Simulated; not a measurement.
# CaTiO3: candidate structures, part 3 of 4

Aim: relax 2 candidate structures of CaTiO3 by the same steps and rank them by energy.

DFT PBEsol, scalar-relativistic, plane waves, PAW. Earlier steps stand in the parts before.

### 5 Probe: one point at the start (candidate B)

input.yaml reads:

```yaml
crystal:
  lattice:
    - [3.889471, 0.0, 0.0]
    - [0.0, 3.889471, 0.0]
    - [0.0, 0.0, 3.889471]
  atoms:
    - { symbol: Ca, position: [0.5, 0.5, 0.5] }
    - { symbol: Ti, position: [0.0, 0.0, 0.0], spin: 1.0 }
    - { symbol: O, position: [0.0, 0.5, 0.0] }
    - { symbol: O, position: [0.0, 0.0, 0.5] }
    - { symbol: O, position: [0.5, 0.0, 0.0] }
basis:
  ecutwfc: 420
kpoints:
  mp_grid: { grid: [6, 6, 6] }
hamiltonian:
  xc: pbesol
scf:
  occupations: { method: gaussian, width: 0.1 }
  lower_state_search: "off"
output:
  forces: true
  stress: true
  eigenvalues: true
  populations: true
magnetization:
  spin_polarized: true
```

On the command line:

```
$ dft run input.yaml --threads 1 --pin off --max-ram 2560MiB --backend cpu --events-out ev --progress --plain --runs-dir out
```

Standard output, cut to the lines that bear on the results:

```text
Warning: RAYON_NUM_THREADS=1 ignored (pool sized by the plan → 1); use --threads N
[...]
Pseudopotentials: kind: paw
Pseudopotential: Ca, paw, valence charge 10, recommended cutoff 420 eV (normal), Ca.paw
Pseudopotential: Ti, paw, valence charge 12, recommended cutoff 420 eV (normal), Ti.paw
Pseudopotential: O, paw, valence charge 6, recommended cutoff 420 eV (normal), O.paw
Functional definition: PBEsol
[...]
Crystal: 5 atoms, lattice volume = 58.840 Å³
Basis set: ecut = 420 eV, 1189 PW (Γ), exchange–correlation on 54×54×54 points (8 copies of the dense FFT grid, shifted against one another)
[...]
WARN: the starting moments were not kept: the SCF closed with an absolute magnetisation of 2.3e-6 μB, where they sum to 1 μB in size (1 site). That is at most 0.1 of that sum. Measured as dr2_m measures the in/out step, that magnetisation stands 1.2e-12 eV from none, at or under the [...]
  atom   5  O     -0.00000000    -0.00000000    -0.00000000
[...]
--- Stress (GPa, compression-positive) ---
       -6.593059       0.000000       0.000000
        0.000000      -6.593059       0.000000
       -0.000000       0.000000      -6.593059
  P = ⅓ Tr σ = -6.5931 GPa (-65.931 kbar)
--- Band table (eV; the first three rows and the last of 40) ---
[... band rows left out ...]
[...]
--- Löwdin populations: 5 sites ---
  site symbol       q [e]    m [muB]
     0     Ca      8.2977     0.0000
     1     Ti     10.8254    -0.0000
     2      O      6.8462     0.0000
     3      O      6.8462     0.0000
     4      O      6.8462     0.0000
  spilling = 0.008456 (of n_electrons = 40.000000)
```

Run time: 5.3 s. Hardware: 1 thread of Arm Neoverse V2, shared host; peak memory 0.34 GiB.

Per atom:

| atom | Löwdin electrons |
| --- | --- |
| Ca1 | 8.30 |
| Ti2 | 10.83 |
| O3 | 6.85 |
| O4 | 6.85 |
| O5 | 6.85 |

The Löwdin counts miss 0.34 of the 40 electrons, which the atomic orbitals do not span, so they are no charges.

The probe gives pressure -6.6 GPa, largest force 0.00 eV/Å, gap on this mesh 1.82 eV. Stress or forces are large, so a loose relaxation on a coarse mesh comes first.

### 6 A loose first relaxation (candidate B)

Edit input.yaml of step 5 so:

```diff
@@ -7,3 +7,3 @@
     - { symbol: Ca, position: [0.5, 0.5, 0.5] }
-    - { symbol: Ti, position: [0.0, 0.0, 0.0], spin: 1.0 }
+    - { symbol: Ti, position: [0.0, 0.0, 0.0] }
     - { symbol: O, position: [0.0, 0.5, 0.0] }
@@ -14,3 +14,3 @@
 kpoints:
-  mp_grid: { grid: [6, 6, 6] }
+  mp_grid: { grid: [4, 4, 4] }
 hamiltonian:
@@ -24,4 +24,6 @@
   eigenvalues: true
-  populations: true
-magnetization:
-  spin_polarized: true
+relax:
+  adjacent_minimum: "off"
+  f_tol: 0.04
+  max_steps: 70
+  cell: { stress_tol: 0.4 }
```

On the command line:

```
$ dft run input.yaml --threads 1 --pin off --max-ram 2560MiB --backend cpu --events-out ev --progress --plain --runs-dir out
```

Standard output:

```text
Warning: RAYON_NUM_THREADS=1 ignored (pool sized by the plan → 1); use --threads N
Engine: dft, aarch64-unknown-linux-gnu
Pseudopotentials: kind: paw
Pseudopotential: Ca, paw, valence charge 10, recommended cutoff 420 eV (normal), Ca.paw
Pseudopotential: Ti, paw, valence charge 12, recommended cutoff 420 eV (normal), Ti.paw
Pseudopotential: O, paw, valence charge 6, recommended cutoff 420 eV (normal), O.paw
Functional definition: PBEsol
  exchange = pbesol_x
  correlation = pbesol_c
Crystal: 5 atoms, lattice volume = 58.840 Å³
Basis set: ecut = 420 eV, 1189 PW (Γ), exchange–correlation on 54×54×54 points (8 copies of the dense FFT grid, shifted against one another)
Bands: 25, of which v1, the nominal top of the filled ones, is band 20 counted from 1 (19 counted from 0)
Symmetry: 48 space group operations
Space group: Pm-3m (ITA 221), of the structure as read, at distance tolerance 3.9e-5 Å
k-points: 10 of 64
Non-local potential: Ca, projectors of the file, l = 0: 3, l = 1: 2, l = 2: 2
Non-local potential: Ti, projectors of the file, l = 0: 3, l = 1: 2, l = 2: 3, l = 3: 1
Non-local potential: O, projectors of the file, l = 0: 2, l = 1: 2, l = 2: 1
PAW form: soft (Blöchl's): semilocal exchange-correlation on the pseudo side does not see the compensation charge
PAW frozen core: Ca, regenerated for the run's functional, and the local potential with it (the file was generated under x = pbe(κ = 0.804, μ = 0.2195149727645171), c = pbe(β = 0.06672455060314922))
PAW frozen core: Ti, regenerated for the run's functional, and the local potential with it (the file was generated under x = pbe(κ = 0.804, μ = 0.2195149727645171), c = pbe(β = 0.06672455060314922))
PAW frozen core: O, regenerated for the run's functional, and the local potential with it (the file was generated under x = pbe(κ = 0.804, μ = 0.2195149727645171), c = pbe(β = 0.06672455060314922))
PAW one-centre angular grid: Ca, 110 points (default); XC on 64 Gauss nodes
PAW one-centre angular grid: Ti, 590 points (default); XC on 64 Gauss nodes
PAW one-centre angular grid: O, 110 points (default); XC on 64 Gauss nodes
Initial density: superposition of atomic densities (neutral atoms: chi_scale 0, normalization atom), corrected by the library's trained network
Initial wavefunctions: pseudopotential atomic-orbital guess
Functional: x = pbesol(κ = 0.804, μ = 0.12345679012345678), c = pbesol(β = 0.046)
SCF iter   1: F=—  HF=-5958.364836 eV  |F-HF|=—  |Δ(HF+E_count)|=         —  Δρ=1.64e-2  dr2=1.33e-1  ethr=1.77e-3  ⟨swp⟩=6.4  Hψ=1220  notcnv=0
preconditioner: auto → Resta (q_TF=auto, 2.558 Å⁻¹)  ε∞=5.1  [insulator: Δε(μ)=1.616 eV  Ē_g=13.102 eV  σ=0.100 eV  W_gap=1.00  n_scr=18 (ndim 8)  ℏωp=26.5 eV  f_vac=0.002  D(μ)=0.00/eV (n_scr^D=0)  ε∞_Penn≈5.1]
SCF iter   2: F=—  HF=-5958.334441 eV  |F-HF|=—  |Δ(HF+E_count)|=   3.04e-2  Δρ=3.37e-3  dr2=7.15e-3  ethr=3.33e-4  ⟨swp⟩=2.1  Hψ=443  notcnv=0  defer=3
SCF iter   3: F=—  HF=-5958.333295 eV  |F-HF|=—  |Δ(HF+E_count)|=   1.15e-3  Δρ=1.12e-3  dr2=5.10e-4  ethr=1.79e-5  ⟨swp⟩=2.0  Hψ=314  notcnv=0  defer=5
SCF iter   4: F=—  HF=-5958.333304 eV  |F-HF|=—  |Δ(HF+E_count)|=   8.79e-6  Δρ=1.29e-4  dr2=8.97e-6  ethr=1.27e-6  ⟨swp⟩=2.6  Hψ=381  notcnv=0  defer=4
SCF iter   5: F=—  HF=-5958.333545 eV  |F-HF|=—  |Δ(HF+E_count)|=   2.41e-4  Δρ=3.45e-5  dr2=7.09e-7  ethr=2.24e-8  ⟨swp⟩=2.0  Hψ=360  notcnv=0  defer=4
SCF iter   6: F=-5958.333545 eV  HF=-5958.333545 eV  |F-HF|=3.84e-9  |Δ(HF+E_count)|=   3.12e-7  Δρ=6.69e-6  dr2=4.10e-8  ethr=2.50e-10  ⟨swp⟩=8.3  Hψ=1170  notcnv=0
SCF 1 converged in 6 iterations: F = -5958.333545 eV  dr2 = 4.10e-8
relax step   1: F+E_penalty+E_count = -5958.33354530 eV  Δ(F+E_penalty+E_count) = +0.000e0 eV  max|allowed force component| = 5.091e-29 eV/Å  Δτ_max = 0.0000 Å  P = -6.547 GPa  Ω = 58.840 Å³  (6 SCF iters, dr2 threshold 1.00e-7 eV, accepted)
Crystal: 5 atoms, lattice volume = 57.023 Å³
Basis set: ecut = 420 eV, 1141 PW (Γ), exchange–correlation on 54×54×54 points (8 copies of the dense FFT grid, shifted against one another)
Initial density: handed on by an earlier stage of this run
Initial wavefunctions: those handed on with the density
iter 1 solved again at ethr=1.32e-5 eV; its pass at ethr=3.10e-3 eV (dr2=5.28e-3 eV) is discarded
SCF iter   1: F=—  HF=-5958.385238 eV  |F-HF|=—  |Δ(HF+E_count)|=         —  Δρ=3.78e-3  dr2=5.53e-3  ethr=1.32e-5  ⟨swp⟩=1.9  Hψ=1367  notcnv=0
preconditioner: auto → Resta (q_TF=auto, 2.572 Å⁻¹)  ε∞=5.0  [insulator: Δε(μ)=1.885 eV  Ē_g=13.388 eV  σ=0.100 eV  W_gap=1.00  n_scr=18 (ndim 8)  ℏωp=26.9 eV  f_vac=0.000  D(μ)=0.00/eV (n_scr^D=0)  ε∞_Penn≈5.0]
SCF iter   2: F=—  HF=-5958.384054 eV  |F-HF|=—  |Δ(HF+E_count)|=   1.18e-3  Δρ=1.19e-3  dr2=5.22e-4  ethr=1.32e-5  ⟨swp⟩=2.0  Hψ=357  notcnv=0
SCF iter   3: F=—  HF=-5958.384028 eV  |F-HF|=—  |Δ(HF+E_count)|=   2.60e-5  Δρ=4.31e-4  dr2=7.64e-5  ethr=1.30e-6  ⟨swp⟩=2.9  Hψ=441  notcnv=0
SCF iter   4: F=—  HF=-5958.384259 eV  |F-HF|=—  |Δ(HF+E_count)|=   2.31e-4  Δρ=6.65e-5  dr2=1.83e-6  ethr=1.91e-7  ⟨swp⟩=2.1  Hψ=383  notcnv=0
iter 5 did not close the SCF: its close was put off for the readings that it lacked (scf_convergence_deferred on its scf_iter line)
SCF iter   5: F=-5958.384260 eV  HF=-5958.384260 eV  |F-HF|=6.27e-8  |Δ(HF+E_count)|=   1.69e-6  Δρ=1.26e-5  dr2=7.54e-8  ethr=4.57e-9  ⟨swp⟩=2.1  Hψ=381  notcnv=0
SCF iter   6: F=-5958.384260 eV  HF=-5958.384260 eV  |F-HF|=2.06e-9  |Δ(HF+E_count)|=   7.69e-8  Δρ=2.97e-6  dr2=4.93e-9  ethr=1.89e-10  ⟨swp⟩=2.1  Hψ=781  notcnv=0
SCF 2 converged in 6 iterations: F = -5958.384260 eV  dr2 = 4.93e-9
relax step   2: F+E_penalty+E_count = -5958.38426028 eV  Δ(F+E_penalty+E_count) = -5.071e-2 eV  max|allowed force component| = 4.253e-30 eV/Å  Δτ_max = 0.0000 Å  P = -0.913 GPa  Ω = 57.023 Å³  energy of the carried Pulay correction = +7.573e-3 eV  (6 SCF iters, dr2 threshold 5.00e-7 eV, accepted)
Crystal: 5 atoms, lattice volume = 56.739 Å³
iter 1 solved again at ethr=4.24e-7 eV; its pass at ethr=3.10e-3 eV (dr2=1.70e-4 eV) is discarded
SCF iter   1: F=—  HF=-5958.386043 eV  |F-HF|=—  |Δ(HF+E_count)|=         —  Δρ=6.20e-4  dr2=1.48e-4  ethr=4.24e-7  ⟨swp⟩=2.1  Hψ=1320  notcnv=0
preconditioner: auto → Resta (q_TF=auto, 2.574 Å⁻¹)  ε∞=5.1  [insulator: Δε(μ)=1.871 eV  Ē_g=13.404 eV  σ=0.100 eV  W_gap=1.00  n_scr=18 (ndim 8)  ℏωp=27.0 eV  f_vac=0.000  D(μ)=0.00/eV (n_scr^D=0)  ε∞_Penn≈5.1]
SCF iter   2: F=—  HF=-5958.386235 eV  |F-HF|=—  |Δ(HF+E_count)|=   1.92e-4  Δρ=1.98e-4  dr2=1.43e-5  ethr=3.70e-7  ⟨swp⟩=2.0  Hψ=360  notcnv=0
SCF iter   3: F=—  HF=-5958.386234 eV  |F-HF|=—  |Δ(HF+E_count)|=   7.98e-7  Δρ=6.97e-5  dr2=1.95e-6  ethr=3.56e-8  ⟨swp⟩=2.7  Hψ=404  notcnv=0
iter 4 did not close the SCF: its close was put off for the readings that it lacked (scf_convergence_deferred on its scf_iter line)
SCF iter   4: F=-5958.386235 eV  HF=-5958.386235 eV  |F-HF|=4.34e-8  |Δ(HF+E_count)|=   4.92e-7  Δρ=1.12e-5  dr2=5.27e-8  ethr=4.87e-9  ⟨swp⟩=2.4  Hψ=415  notcnv=0
iter 5 did not close the SCF: its close was put off for the readings that it lacked (scf_convergence_deferred on its scf_iter line)
SCF iter   5: F=-5958.386235 eV  HF=-5958.386235 eV  |F-HF|=1.57e-9  |Δ(HF+E_count)|=   4.68e-8  Δρ=2.13e-6  dr2=2.31e-9  ethr=1.32e-10  ⟨swp⟩=2.1  Hψ=386  notcnv=0
SCF iter   6: F=-5958.386235 eV  HF=-5958.386235 eV  |F-HF|=7.28e-11  |Δ(HF+E_count)|=   2.12e-9  Δρ=5.13e-7  dr2=1.53e-10  ethr=5.79e-12  ⟨swp⟩=1.2  Hψ=680  notcnv=0
SCF 3 converged in 6 iterations: F = -5958.386235 eV  dr2 = 1.53e-10
relax step   3: F+E_penalty+E_count = -5958.38623480 eV  Δ(F+E_penalty+E_count) = -1.975e-3 eV  max|allowed force component| = 9.915e-30 eV/Å  Δτ_max = 0.0000 Å  P = +0.050 GPa  Ω = 56.739 Å³  energy of the carried Pulay correction = +8.779e-3 eV  (6 SCF iters, dr2 threshold 5.00e-7 eV, accepted)
Initial wavefunctions: pseudopotential atomic-orbital guess (no wavefunctions were taken with the density)
iter 1 solved again at ethr=7.49e-8 eV; its pass at ethr=3.10e-3 eV (dr2=3.00e-5 eV) is discarded
SCF iter   1: F=—  HF=-5958.379400 eV  |F-HF|=—  |Δ(HF+E_count)|=         —  Δρ=2.68e-4  dr2=6.37e-6  ethr=7.49e-8  ⟨swp⟩=2.9  Hψ=1863  notcnv=0
preconditioner: auto → Resta (q_TF=auto, 2.574 Å⁻¹)  ε∞=5.1  [insulator: Δε(μ)=1.867 eV  Ē_g=13.402 eV  σ=0.100 eV  W_gap=1.00  n_scr=18 (ndim 8)  ℏωp=27.0 eV  f_vac=0.000  D(μ)=0.00/eV (n_scr^D=0)  ε∞_Penn≈5.1]
SCF iter   2: F=—  HF=-5958.379619 eV  |F-HF|=—  |Δ(HF+E_count)|=   2.19e-4  Δρ=1.26e-4  dr2=1.22e-6  ethr=1.59e-8  ⟨swp⟩=2.0  Hψ=430  notcnv=0
SCF iter   3: F=—  HF=-5958.379623 eV  |F-HF|=—  |Δ(HF+E_count)|=   4.47e-6  Δρ=3.26e-5  dr2=7.91e-8  ethr=3.05e-9  ⟨swp⟩=2.5  Hψ=368  notcnv=0
iter 4 did not close the SCF: its close was put off for the readings that it lacked (scf_convergence_deferred on its scf_iter line)
SCF iter   4: F=-5958.379624 eV  HF=-5958.379624 eV  |F-HF|=3.52e-10  |Δ(HF+E_count)|=   1.38e-7  Δρ=1.35e-6  dr2=9.74e-10  ethr=1.98e-10  ⟨swp⟩=2.0  Hψ=360  notcnv=0
iter 5 did not close the SCF: its close was put off for the readings that it lacked (scf_convergence_deferred on its scf_iter line)
SCF iter   5: F=-5958.379624 eV  HF=-5958.379624 eV  |F-HF|=8.19e-12  |Δ(HF+E_count)|=  1.62e-10  Δρ=2.47e-7  dr2=3.40e-11  ethr=2.44e-12  ⟨swp⟩=2.1  Hψ=318  notcnv=0
SCF iter   6: F=-5958.379624 eV  HF=-5958.379624 eV  |F-HF|=0.00e0  |Δ(HF+E_count)|=  1.82e-12  Δρ=6.11e-8  dr2=2.78e-12  ethr=1.00e-12  ⟨swp⟩=2.3  Hψ=654  notcnv=0
SCF 4 converged in 6 iterations: F = -5958.379624 eV  dr2 = 2.78e-12
relax step   4: F+E_penalty+E_count = -5958.37962363 eV  Δ(F+E_penalty+E_count) = +6.611e-3 eV  max|allowed force component| = 9.131e-30 eV/Å  Δτ_max = 0.0000 Å  P = -0.178 GPa  Ω = 56.739 Å³  stress off target by 1.78e-1 GPa  SCF on the basis re-selected at this cell (its energy is not comparable with the rows above)  (6 SCF iters)
basis re-selected at this cell: Δ(F+E_penalty+E_count) = +6.611e-3 eV, ΔP = -0.228 GPa vs the last step (what re-selecting the basis moved, of the pressure what is left beyond the Pulay correction that the steps carried, after the strain that the cell walked since its last selection, with what the two solves' SCF thresholds leave and, on support functions, any second-order correction that the steps lacked; it is no measure of the basis error at this ecutwfc). This SCF's stress stands 1.78e-1 GPa from its target on what of the cell is left free (relax.cell.stress_tol is 4.00e-1 GPa) and its largest allowed force component is 9.13e-30 eV/Å (relax.f_tol is 4.00e-2 eV/Å): within both
SCF converged after 6 iterations
Free energy (F): -5958.379624 eV
Harris-Foulkes:  -5958.379624 eV  (|F-HF|=0.00e0)
Internal energy: -5958.379624 eV  (E = F + TS)
E sigma→0 (E₀):  -5958.379624 eV
Fermi energy:    10.355156 eV
--- Per-component energies (eV) ---
  E_band       = -274.845140
  E_kinetic    = 1077.914871
  E_local      = -2435.131126  (includes V_loc(G=0)·N_el)
  E_nonlocal   = 212.208570
  E_hartree    = 892.560483
  E_xc         = -454.504292
  E_vxc        = -576.883179  (∫ρ·V_xc dr)
  E_paw        = -2313.553257  (= ΣΔE_a)
  E_vpaw       = -338.082711  (= ΣTr[D̂ρ^β])
  E_aug_tail   = 0.007515  (compensation charges beyond the density's cutoff)
  E_ewald      = -2938.246431
  E_core_change = 0.364042  (= ΣΔE_core)
  E_smearing   = -0.000000  (= −TS)
  E_closure    = 0.000000  (closes the sum)
  Σ components = -5958.379624   (vs F -5958.379624, Δ=0.00e0)
--- Forces (eV/Å), atoms counted from 1 ---
  atom   1  Ca     0.00000000     0.00000000     0.00000000
  atom   2  Ti     0.00000000    -0.00000000    -0.00000000
  atom   3  O      0.00000000     0.00000000     0.00000000
  atom   4  O      0.00000000    -0.00000000    -0.00000000
  atom   5  O      0.00000000    -0.00000000     0.00000000
  max |Σ_I F_I| component: 1.75e-29 eV/Å
--- Stress (GPa, compression-positive) ---
       -0.177660      -0.000000      -0.000000
       -0.000000      -0.177660      -0.000000
       -0.000000      -0.000000      -0.177660
  P = ⅓ Tr σ = -0.1777 GPa (-1.777 kbar)
--- Band table (eV; the first three rows and the last of 10) ---
  k-point 0: bands = ["-46.6142", "-29.6065", "-23.0250", "-23.0250", "-23.0250", "-10.6525", "-10.6525", "-10.6525", "-8.2164", "-7.0896", "-7.0896", "6.2621", "6.2621", "6.2621", "8.1848", "8.1848", "8.1848", "8.9773", "8.9773", "8.9773", "11.2888", "11.2888", "11.2888", "13.9387", "13.9387"]
  k-point 1: bands = ["-46.6133", "-29.6031", "-23.0696", "-23.0229", "-23.0229", "-10.8060", "-10.6462", "-10.6462", "-7.8589", "-7.0680", "-6.9013", "5.6115", "6.2965", "6.2965", "7.4663", "7.4663", "7.4892", "7.7321", "8.7721", "8.7721", "11.3879", "12.4520", "12.4520", "14.0720", "14.7192"]
  k-point 2: bands = ["-46.6124", "-29.5997", "-23.1136", "-23.0209", "-23.0209", "-10.9418", "-10.6399", "-10.6399", "-7.5076", "-7.0461", "-6.6918", "4.8566", "6.5117", "6.5117", "6.5719", "6.7187", "6.7187", "7.3516", "8.6787", "8.6787", "11.4943", "13.4137", "13.4137", "14.0888", "15.5474"]
  k-point 9: bands = ["-46.6090", "-29.5853", "-23.1065", "-23.1065", "-23.1065", "-10.7414", "-10.7414", "-10.7414", "-6.6124", "-6.6124", "-6.6124", "4.6453", "4.8751", "4.8751", "4.8751", "4.9988", "4.9988", "9.4215", "9.4215", "9.4215", "14.1022", "14.1022", "14.1022", "15.1959", "15.1959"]
--- Relaxed structure (3 steps of the walk, 3 accepted, 1 SCFs on fresh bases) ---
  F+E_penalty+E_count = -5958.37962363 eV   max|allowed force component| = 9.131e-30 eV/Å   (the final SCF, on the basis selected at the relaxed cell)
  cell:  # Å, volume = 56.7386 Å³
    - [3.8426100450541685, 3.2098832406453945e-35, 1.2839532962581574e-34]
    - [2.246918268451775e-34, 3.8426100450541685, 6.419766481290786e-35]
    - [3.8518598887744713e-34, 6.419766481290786e-35, 3.8426100450541685]
  atoms:
    - { symbol: Ca, position: [0.5, 0.5, 0.5] }
    - { symbol: Ti, position: [-6.602200125708514e-35, 2.5746325007039327e-48, -9.903300188571466e-36] }
    - { symbol: O, position: [-2.310770043999694e-34, 0.5, -4.291430081714404e-35] }
    - { symbol: O, position: [-1.650550031428268e-34, -1.6464230614167925e-48, 0.5] }
    - { symbol: O, position: [0.5, 3.301100062857515e-35, -9.903300188571698e-36] }
```

It took 4.2 s on 1 thread of Arm Neoverse V2, shared host; peak memory 0.31 GiB.

Relaxation path:

| step | E - E(step 1) (eV/cell) | largest force component (eV/Å) | pressure (GPa) | volume (Å³) |
| --- | --- | --- | --- | --- |
| 1 | 0.0000 | 0.0000 | -6.55 | 58.84 |
| 2 | -0.0507 | 0.0000 | -0.91 | 57.02 |
| 3 | -0.0527 | 0.0000 | 0.05 | 56.74 |
| 4 | -0.0461 | 0.0000 | -0.18 | 56.74 |

Step 1 is the start. Step 4 repeats the geometry before it on a plane-wave basis chosen anew for that cell, so its energy need not be comparable with the rows above.

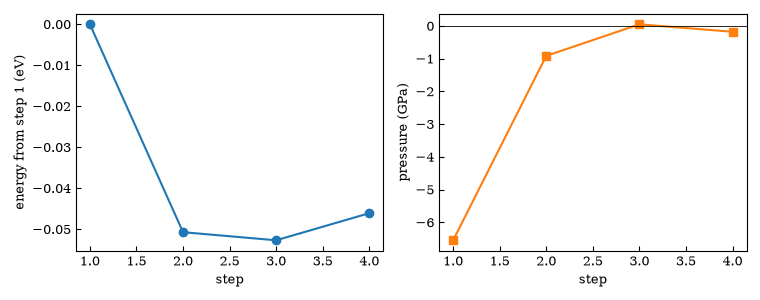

Energy and pressure along the relaxation.

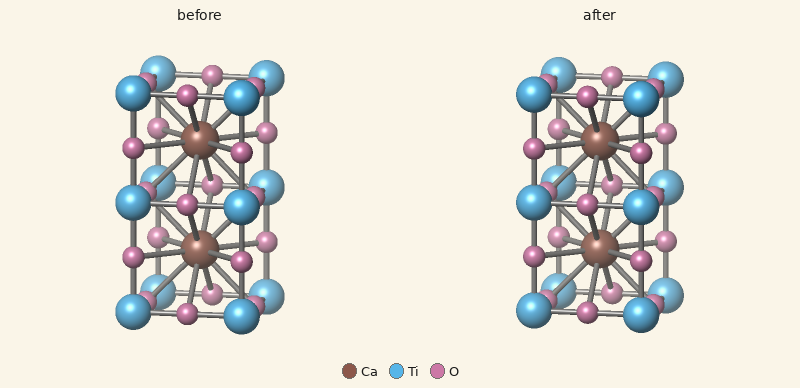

The structure before (left) and after (right) the relaxation, drawn at the same scale. The change is too small to see at this scale.

|  | before | after | change |
| --- | --- | --- | --- |
| a (Å) | 3.889 | 3.843 | -1.2 % |
| b (Å) | 3.889 | 3.843 | -1.2 % |
| c (Å) | 3.889 | 3.843 | -1.2 % |
| volume (Å³/atom) | 11.77 | 11.35 | -3.6 % |
| shortest distance (Å) | 1.945 | 1.921 | -1.2 % |
| space group (0.01 Å) | Pm-3m | Pm-3m | same |

The run keeps the 48 symmetry operations of the start, so it could not have lowered the symmetry.

[end of part 3 of 4]
